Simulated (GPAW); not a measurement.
System: TaS₂.

Input file:

```
import numpy as np
from ase.dft.bandgap import bandgap
from ase.io import read, write
from ase.units import Bohr
from gpaw import GPAW
from gpaw.analyse.hirshfeld import HirshfeldPartitioning

atoms = read('TaS2.cif')

calc = GPAW(mode='lcao',
            h=0.16,
            basis='dzp',
            xc='PBE',
            kpts={'size': (9, 9, 5), 'gamma': True},
            occupations={'name': 'fermi-dirac', 'width': 0.05},
            convergence={'density': 1e-05, 'energy': 1e-05},
            maxiter=150,
            legacy_gpaw=True,
            txt='gpaw.txt')
atoms.calc = calc
energy = atoms.get_potential_energy()
forces = atoms.get_forces()
calc.write('gs.gpw')
write('result.traj', atoms)
print(f'Energy: {energy:.6f} eV')
print('Forces (eV/A):')
print(forces.round(4))
print('Fermi level:', round(calc.get_fermi_level(), 4), 'eV')
print(f'Gap: {bandgap(calc)[0]:.4f} eV, direct: {bandgap(calc, direct=True)[0]:.4f} eV')

hirshfeld = HirshfeldPartitioning(calc)
print('Hirshfeld charges:', *np.round(hirshfeld.get_charges(), 4))
print('Hirshfeld volume ratios:', *np.round(hirshfeld.get_effective_volume_ratios(), 4))

# fields on the real-space grid
write('density.cube', atoms, data=calc.get_pseudo_density() * Bohr**3)
write('potential.cube', atoms, data=calc.get_electrostatic_potential())
```

Launched as:

```sh
OMP_NUM_THREADS=1 python run.py
```

Below, planes, directions and counts refer to the conventional cell (a = 3.35 Å, b = 3.35 Å, c = 5.86 Å, α = 90.00°, β = 90.00°, γ = 120.00°).

Space group P-3m1; not relaxed (largest force 1.6 eV/Å).

All numbers below come from GPAW Kohn-Sham DFT of a periodic cell, PBE, GPAW PAW data sets (gpaw-data 1.2.1) in GPAW.

Predict the valence pseudo-density between the atoms.

Answer. Ta–S (2.43 Å): ρ is about 0.55 e/Å³ halfway.

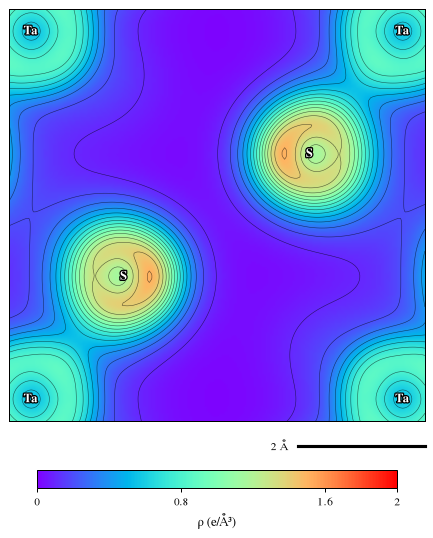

Computed valence pseudo-density on the (110) plane of the conventional cell. 

Core electrons are frozen (PAW), and the valence fields are smoothed inside the atomic spheres.

Time and hardware: the GPAW run behind this (3 atoms in its input) took 5.9 min (wall time) on one thread of Arm Neoverse V2. The host was shared with other jobs.
